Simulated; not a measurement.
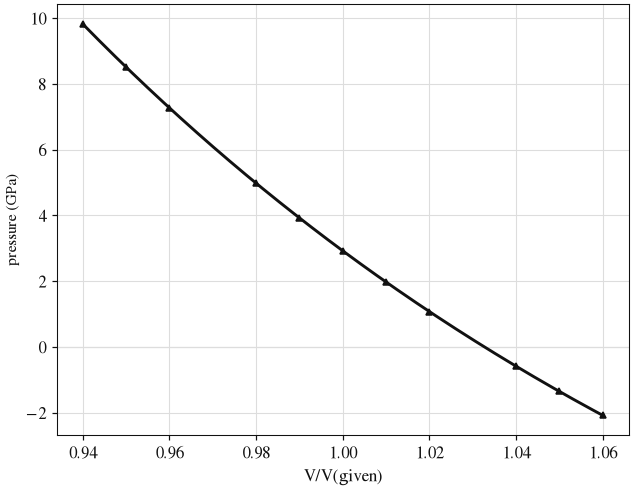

Plotted: pressure against V/V(given).

How it was computed, with an electronic-structure code: periodic Kohn-Sham DFT of a crystal at fixed atoms, scaled to the stated factor times the given cell; pressure positive in compression, energy less spherical unpolarised free atoms. Level: PBE.

### For which of these solids was it computed?
A. Te, P3_121 (No. 152), 34.0 Å³/atom
B. TaC, Fm-3m (No. 225), 11.0 Å³/atom
C. SrO, Fm-3m (No. 225), 17.0 Å³/atom

C, SrO: pressure from −2.1 GPa to 9.8 GPa. The others give: TaC, pressure from −12.9 GPa to 28.7 GPa; Te, pressure from 0.262 GPa to 5.640 GPa.

For TaC, limits of the calculation: no spin-orbit coupling on heavy atoms.

For Te, limits of the calculation: field gradient without spin-orbit coupling on heavy atoms; no spin-orbit coupling on heavy atoms; small gap, it may come from the mesh; the volumes run don't bracket the minimum of the energy, so any equilibrium value is extrapolated; the atomic fractions, and in a volume scan the shape, are frozen while scaling, which makes layered, chain and framework solids too stiff.

Timing: 25 timed runs behind this (inputs of 2 to 3 atoms) needed 2.9 to 22 s of wall time each (median 7.9 s), on one thread of various AMD EPYC, Arm Neoverse and Intel Xeon processors. The hosts were shared, so the times are rough. The program was a development build.
